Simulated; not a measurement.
The input:

```
crystal:
  lattice:
    - [-2.3028697699, 2.3028697699, 5.6304532284]
    - [2.3028697699, -2.3028697699, 5.6304532284]
    - [2.3028697699, 2.3028697699, -5.6304532284]
  atoms:
    - { symbol: Hg, position: [0.1144593971, 0.1144593971, 0.0] }
    - { symbol: Hg, position: [0.8855406029, 0.8855406029, 0.0] }
    - { symbol: Br, position: [0.3440044583, 0.3440044583, 0.0] }
    - { symbol: Br, position: [0.6559955417, 0.6559955417, 0.0] }
kpoints:
  mp_grid: { grid: [8, 8, 8] }
  band_path:
    path:
      - [[0.0, 0.0, 0.0], [5.341491727555e-18, -5.341491727555e-18, 0.5], [0.25, 0.25, 0.25], [2.185179407339e-18, 0.5, -2.185179407339e-18], [0.0, 0.0, 0.0], [0.5, 0.5, -0.5], [0.2918207729964, 0.7081792270036, -0.2918207729964]]
      - [[-0.2918207729964, 0.2918207729964, 0.2918207729964], [0.0, 0.0, 0.0]]
      - [[5.341491727555e-18, -5.341491727555e-18, 0.5], [-0.08364154599273, 0.08364154599273, 0.5]]
      - [[0.5, 0.5, -0.08364154599273], [0.5, 0.5, -0.5]]
    npoints: 10
hamiltonian:
  xc: pbe
scf:
  occupations: { method: fermi_dirac, width: 0.02 }
  n_extra_bands: 5
output:
  forces: true
  stress: true
  eigenvalues: true
```

Command:
```bash
dft run input.yaml --threads 4 --pin off --max-ram 7372MiB --backend cpu --events-out ev --progress --plain --runs-dir out
```

Predict the main features of the band structure and density of states. The path is Γ–X–P–N–Γ–M–S|S0–Γ|X–R|G–M.

The material is gapped. The gap along this path is 1.85 eV and indirect, from the valence-band top between S0 and Γ to the conduction-band bottom between Γ and M; the smallest direct gap is 2.58 eV, between Γ and M. The top valence band spans 1.4 eV and the lowest conduction band 1.6 eV. The direct gaps are 2.96 eV at N, 3.02 eV at M and 4.26 eV at Γ. Within the window shown, the tallest peak of the filled states lies 1.2 eV under the valence-band top, at about 6.6 states per eV and cell.

Spin-orbit coupling is left out, which matters for Hg.

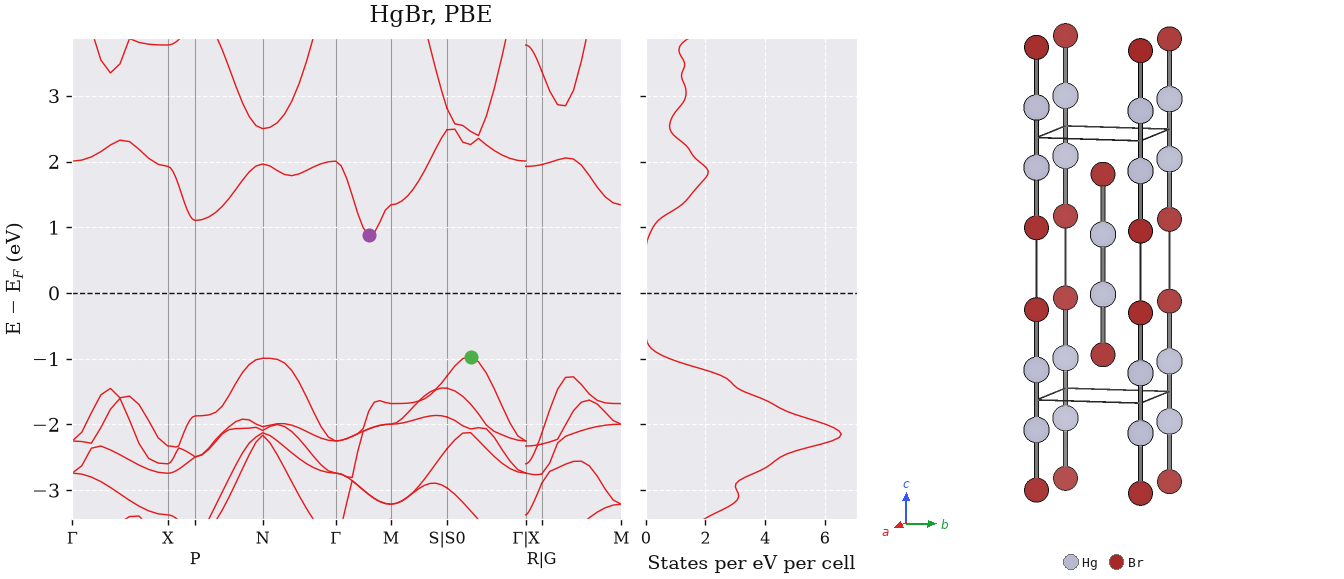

Band structure and density of states, beside the structure. Energies are counted from the Fermi level. The curve is built from the levels of the k mesh with Gaussians 0.3 eV wide, which also blur the band edges.

The PBE band structure behind this (4 atoms in its input) took 9 s of wall time on 4 threads of Arm Neoverse N1. The host was shared, and the program was a development build.
